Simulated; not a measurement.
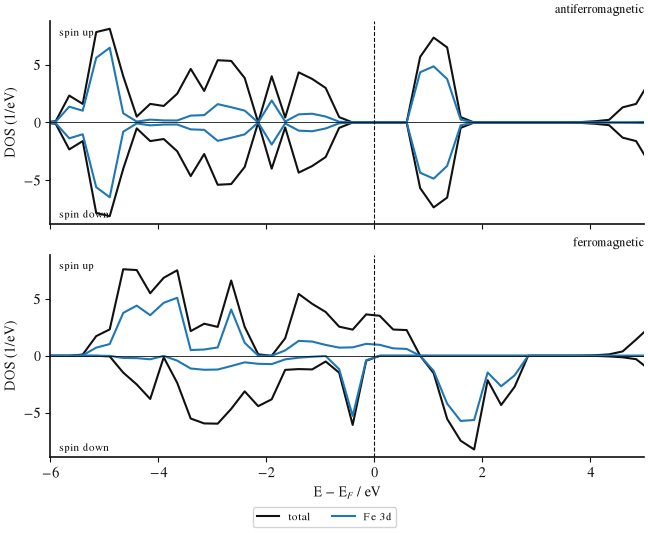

Spin-resolved densities of states of KFeS2, space group C2/c, 8 atoms in the cell, in two magnetic states on the same cell (spin down negative; each from its own Fermi level). Method: DFT with r2SCAN, PAW plane waves, spin-polarised, 3×3×4 k mesh, 500 eV cutoff.

Question: How does the magnetic order change the electronic structure?

Answer: Antiferromagnetic: net moment 0.0 μB, local moments 7.6 μB in all, gap 1.37 eV; ferromagnetic: net moment 6.2 μB, local moments 6.6 μB in all, metal.

Question: Which of these states is lowest in energy?

Answer: The antiferromagnetic one; the ferromagnetic state lies 143 meV an atom higher. Other orders weren't compared here.

Timing: of two timed runs behind this (inputs of 8 atoms), the shorter took 2.6 min of wall time and the longer 5.4 min, on one thread (processor not recorded). The program was a development build.
